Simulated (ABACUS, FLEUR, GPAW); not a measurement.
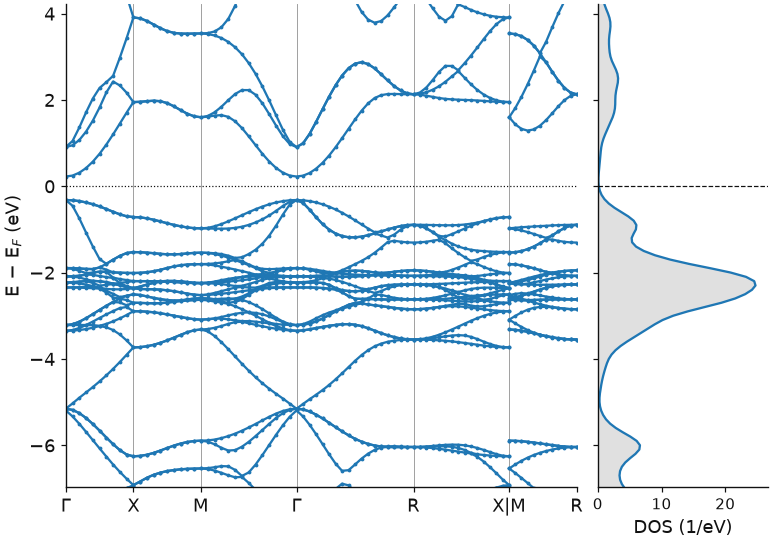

Band structure and density of states. Energies are counted from the Fermi level. The DOS curve is built from the levels of the k mesh with Gaussians 0.55 eV wide, which also blur the band edges; ripples of that width can come from the mesh.

Which of these calculations gave it?
A. CsCl-type CsBr, space group Pm-3m, 2 atoms in the cell (cubic a = 4.326 Å); rSCAN
B. wurtzite GaAs, space group P6_3mc (No. 186), 4 atoms in the cell (a = 3.994 Å, c = 6.586 Å (hexagonal axes)); SCAN
C. Cu2O, space group Pn-3m (No. 224), 6 atoms in the cell (cubic a = 4.260 Å); PBE

C. A semiconductor. The gap along this path is 0.54 eV and direct: both edges lie at Γ. Three bands meet at the valence-band top at Γ: it is triply degenerate (spin aside). The top valence band spans 0.7 eV and the lowest conduction band 1.9 eV. A simple cubic lattice: the path Γ–X–M–Γ–R–X|M–R runs through the special points of its Brillouin zone.

GPAW; PBE, GPAW PAW data sets (gpaw-data 1.2.1), no spin polarisation, no spin-orbit coupling, 6×6×6 k mesh, 600 eV cutoff, Fermi-Dirac smearing of 0.05 eV.

LDA, GGA and most meta-GGA functionals understate gaps. The cell is at 3 GPa in this functional. The cell was derived from a database entry in an earlier step, so it needn't be the measured one.

Run times: PBE band structure in GPAW (6 atoms), 2.8 min on one thread. The hosts were shared with other jobs.
